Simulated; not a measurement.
**Single-point calculation of SrHg**

SrHg (Pm-3m, 2 atoms in the cell), computed with DFT PBE, scalar-relativistic, plane waves, PAW, no spin polarisation.

The structure derives from a Materials Project entry. It belongs to a series of runs on one base structure; here: as before, with the keys of group spin set back to the reference's. Figures and captions count atoms from 1; the log counts them from 0 in places.

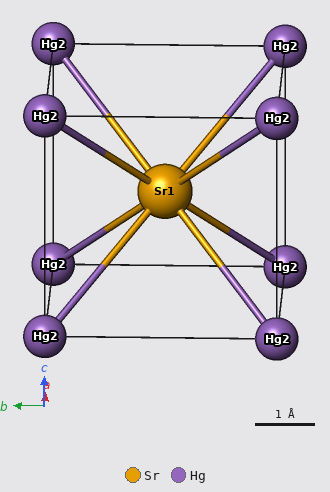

**Figure 1.** The structure as given in the input (ball-and-stick view of the cell of the calculation, seen at an oblique angle; atoms are numbered from 1 in the order of the input). Near neighbours in the crystal (not all of them lie inside the picture): Sr has 8 Hg at 3.43 Å; Hg has 8 Sr at 3.43 Å.

### Input
```yaml
crystal:
  lattice:
    - [3.96299693, 0.0, 0.0]
    - [0.0, 3.96299693, 0.0]
    - [0.0, 0.0, 3.96299693]
  atoms:
    - { symbol: Sr, position: [0.5, 0.5, 0.5] }
    - { symbol: Hg, position: [0.0, 0.0, 0.0] }
basis:
  ecutwfc: 420
kpoints:
  mp_grid: { grid: [4, 4, 4] }
hamiltonian:
  xc: pbe
scf:
  occupations: { method: gaussian, width: 0.1 }
  max_iter: 80
  convergence: { dr2_threshold: "1e-9 eV" }
output:
  forces: true
  stress: true
  eigenvalues: true
```

Hardware: 1 thread of an x86-64 CPU, shared host.

Command:
```bash
dft run input.yaml --threads 1 --pin off --max-ram 1331MiB --backend cpu --events-out ev --progress --plain --runs-dir out
```

### What the program printed
```
Warning: output.stress: scf.convergence.dr2_threshold = 1e-9 eV is looser than the 2e-10 eV advised for a printed stress (1e-10 eV for each atom of the cell: 2). What an SCF threshold leaves in a stress goes as its square root, and in the free energy as the threshold itself, and one threshold admits the most on a small cell: of the crystals measured, under no hybrid functional and no lock of the moments, on runs that ended without the residual-converged pass, on stresses that held no estimate of that error, the worst erred by over 100 MPa in a component at 1e-7 eV an atom and by under 5 at 1e-10. Set scf.convergence.dr2_threshold to 2e-10 eV or tighter. The threshold is an SCF's pass mark: one that does not reach it within its budget of iterations ends unconverged, or closes short of it on a stop that the run arms, and scf.convergence.dr2_threshold's page says what that costs each kind of run
Engine: dft, x86_64-unknown-linux-gnu
Pseudopotentials: kind: paw
Pseudopotential: Sr, paw, valence charge 10, recommended cutoff 420 eV (normal), Sr.paw
Pseudopotential: Hg, paw, valence charge 20, recommended cutoff 420 eV (normal), Hg.paw
Functional definition: PBE
  parameter kappa = 0.804
  parameter beta = 0.06672455060314922
  exchange = pbe_x(kappa = kappa, mu = beta*pi^2/3)
  correlation = pbe_c(beta = beta)
Crystal: 2 atoms, lattice volume = 62.240 Å³
Basis set: ecut = 420 eV, 1213 PW (Γ), exchange–correlation on 54×54×54 points (8 copies of the dense FFT grid, shifted against one another)
Bands: 19, of which v1, the nominal top of the filled ones, is band 15 counted from 1 (14 counted from 0)
Symmetry: 48 space group operations
Space group: Pm-3m (ITA 221), of the structure as read, at distance tolerance 4.0e-5 Å
k-points: 10 of 64
Non-local potential: Sr, projectors of the file, l = 0: 3, l = 1: 2, l = 2: 2
Non-local potential: Hg, projectors of the file, l = 0: 3, l = 1: 2, l = 2: 2, l = 3: 1
PAW form: soft (Blöchl's): semilocal exchange-correlation on the pseudo side does not see the compensation charge
PAW one-centre angular grid: Sr, 110 points (default); XC on 64 Gauss nodes
PAW one-centre angular grid: Hg, 590 points (default); XC on 64 Gauss nodes
Initial density: superposition of atomic densities (neutral atoms: chi_scale 0, normalization atom), corrected by the library's trained network
Initial wavefunctions: pseudopotential atomic-orbital guess
Functional: x = pbe(κ = 0.804, μ = 0.2195149727645171), c = pbe(β = 0.06672455060314922)
SCF iter   1: F=—  HF=-17358.699587 eV  |F-HF|=—  |Δ(HF+E_count)|=         —  Δρ=1.11e-3  dr2=1.07e-3  ethr=1.77e-3  ⟨swp⟩=6.2  Hψ=982  notcnv=0
preconditioner: auto → Resta (q_TF=auto, 2.416 Å⁻¹)  ε∞=4.1  [insulator: Δε(μ)=0.491 eV  Ē_g=12.024 eV  σ=0.100 eV  W_gap=0.88  n_scr=18 (ndim 8)  ℏωp=21.0 eV  f_vac=0.000  D(μ)=1.53/eV (n_scr^D=6)  ε∞_Penn≈4.1]
SCF iter   2: F=—  HF=-17358.702428 eV  |F-HF|=—  |Δ(HF+E_count)|=   2.84e-3  Δρ=6.01e-4  dr2=1.75e-4  ethr=3.55e-6  ⟨swp⟩=3.2  Hψ=496  notcnv=0
SCF iter   3: F=—  HF=-17358.702554 eV  |F-HF|=—  |Δ(HF+E_count)|=   1.26e-4  Δρ=2.62e-4  dr2=4.34e-5  ethr=5.84e-7  ⟨swp⟩=2.0  Hψ=260  notcnv=0
SCF iter   4: F=—  HF=-17358.702581 eV  |F-HF|=—  |Δ(HF+E_count)|=   2.74e-5  Δρ=6.95e-5  dr2=4.35e-6  ethr=1.45e-7  ⟨swp⟩=2.2  Hψ=223  notcnv=0
SCF iter   5: F=—  HF=-17358.702589 eV  |F-HF|=—  |Δ(HF+E_count)|=   7.37e-6  Δρ=2.10e-5  dr2=2.46e-7  ethr=1.45e-8  ⟨swp⟩=2.3  Hψ=242  notcnv=0
SCF iter   6: F=—  HF=-17358.702605 eV  |F-HF|=—  |Δ(HF+E_count)|=   1.60e-5  Δρ=3.39e-6  dr2=5.39e-9  ethr=8.20e-10  ⟨swp⟩=2.0  Hψ=302  notcnv=0
SCF iter   7: F=-17358.702605 eV  HF=-17358.702605 eV  |F-HF|=7.28e-12  |Δ(HF+E_count)|=   1.61e-9  Δρ=3.21e-7  dr2=7.94e-11  ethr=3.33e-12  ⟨swp⟩=6.8  Hψ=891  notcnv=0
SCF 1 converged in 7 iterations: F = -17358.702605 eV  dr2 = 7.94e-11
  greatest PAW one-centre occupation: 1.000 electrons in one spin orbital (limit 2), on the Hg atom at site 1 (counted from 0), in its partial waves of l = 0
SCF converged after 7 iterations
Free energy (F): -17358.702605 eV
Harris-Foulkes:  -17358.702605 eV  (|F-HF|=7.28e-12)
Internal energy: -17358.694982 eV  (E = F + TS)
E sigma→0 (E₀):  -17358.698793 eV
Entropy (-TS):   -0.007623 eV (-3.811 meV/atom)
Fermi energy:    10.540247 eV
--- Per-component energies (eV) ---
  E_band       = -559.192355
  E_kinetic    = 849.173996
  E_local      = -3801.162665  (includes V_loc(G=0)·N_el)
  E_nonlocal   = 272.782510
  E_hartree    = 1513.521489
  E_xc         = -394.451543
  E_vxc        = -425.252338  (∫ρ·V_xc dr)
  E_paw        = -12638.441635  (= ΣΔE_a)
  E_vpaw       = -481.778170  (= ΣTr[D̂ρ^β])
  E_aug_tail   = 0.000930  (compensation charges beyond the density's cutoff)
  E_ewald      = -3160.118065
  E_smearing   = -0.007623  (= −TS)
  E_closure    = 0.000000  (closes the sum)
  Σ components = -17358.702605   (vs F -17358.702605, Δ=0.00e0)
--- Forces (eV/Å), atoms counted from 1 ---
  atom   1  Sr    -0.00000000     0.00000000    -0.00000000
  atom   2  Hg    -0.00000000    -0.00000000    -0.00000000
  max |Σ_I F_I| component: 9.53e-31 eV/Å
--- Stress (GPa, compression-positive) ---
        1.593689       0.000000      -0.000000
        0.000000       1.593689       0.000000
        0.000000       0.000000       1.593689
  P = ⅓ Tr σ = 1.5937 GPa (15.937 kbar)
--- Band table (eV; the first three rows and the last of 10) ---
  k-point 0: bands = ["-104.7895", "-53.2053", "-53.2053", "-53.2053", "-25.3429", "-7.2784", "-7.2784", "-7.2784", "3.1285", "3.1285", "3.4574", "3.4574", "3.4574", "3.6910", "12.0652", "12.0652", "14.5779", "14.5779", "14.5779"]
  k-point 1: bands = ["-104.7895", "-53.2057", "-53.2053", "-53.2053", "-25.3359", "-7.4110", "-7.2696", "-7.2696", "3.1614", "3.2759", "3.4247", "3.4247", "3.4708", "4.4223", "10.3572", "12.0999", "13.3533", "13.3533", "14.4000"]
  k-point 2: bands = ["-104.7895", "-53.2061", "-53.2052", "-53.2052", "-25.3289", "-7.5385", "-7.2608", "-7.2608", "3.1948", "3.3930", "3.3930", "3.4087", "3.4844", "5.8018", "7.9891", "12.1382", "12.7050", "12.7050", "15.7511"]
  k-point 9: bands = ["-104.7895", "-53.2060", "-53.2060", "-53.2060", "-25.3029", "-7.4638", "-7.4638", "-7.4638", "3.2881", "3.2881", "3.2881", "3.6976", "3.6976", "8.0091", "9.6061", "9.6061", "9.6061", "15.7283", "15.7283"]
```

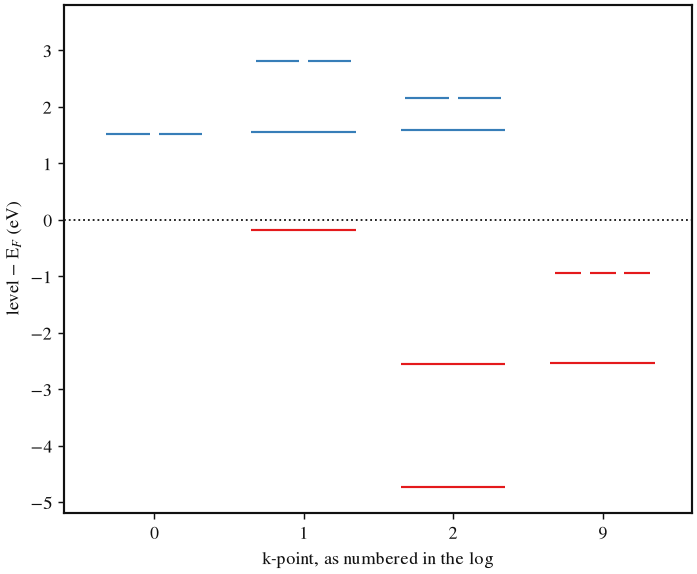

**Figure 2.** Kohn–Sham levels near the Fermi level (dotted) at the few k-points that the log prints; levels within 0.02 eV of each other stand side by side. The system is metallic on the full mesh.

### Results in brief

| quantity | value |
| --- | --- |
| outcome | converged |
| space group (tolerance 0.01 Å) | Pm-3m (221) |
| electrons treated | 30 |
| free energy | −17358.7026 eV |
| Fermi energy | 10.540 eV |
| gap on the k-point mesh | none (metallic) |
| pressure | 1.59 GPa |
| largest force (length of the vector) | under 0.001 eV/Å |
| wall time | 1.8 s |
| peak memory | 0.3 GiB |

Warnings of the run: the SCF threshold is looser than advised for the printed stress. Spin–orbit coupling is left out, which matters for Hg.
